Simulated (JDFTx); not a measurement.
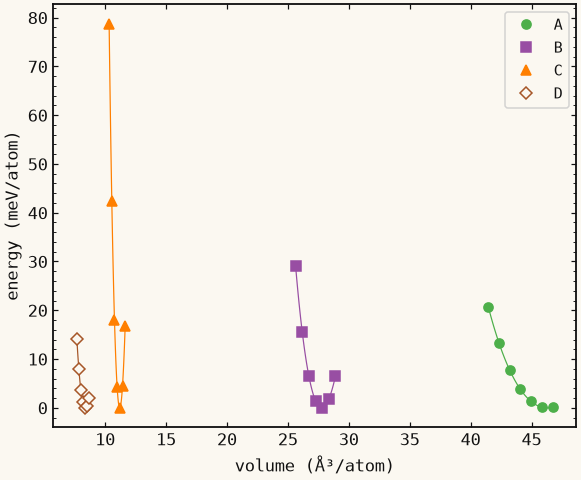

The figure shows the energy against volume, with one curve for each compound, for KI, LiF, SnSe and TaC (all in space group Fm-3m (No. 225)). The labels are replaced by letters.

How it was computed, with JDFTx 1.7.0 (patched build): plane-wave DFT, no spin polarisation; energies at scaled volumes of the given cell, shape and fractions fixed, counted from the fit's minimum, third-order Birch-Murnaghan fit. Level: PBE.

- occupations: Fermi–Dirac
- smearing width: 0.05 eV
- potentials: PseudoDojo SR PBE 0.5 standard

Which letter stands for which compound?

A: KI; B: SnSe; C: TaC; D: LiF.

Limits of the calculation: empty levels loose (SnSe, LiF); forces may be off by hundredths of eV/Å (SnSe, TaC, LiF).
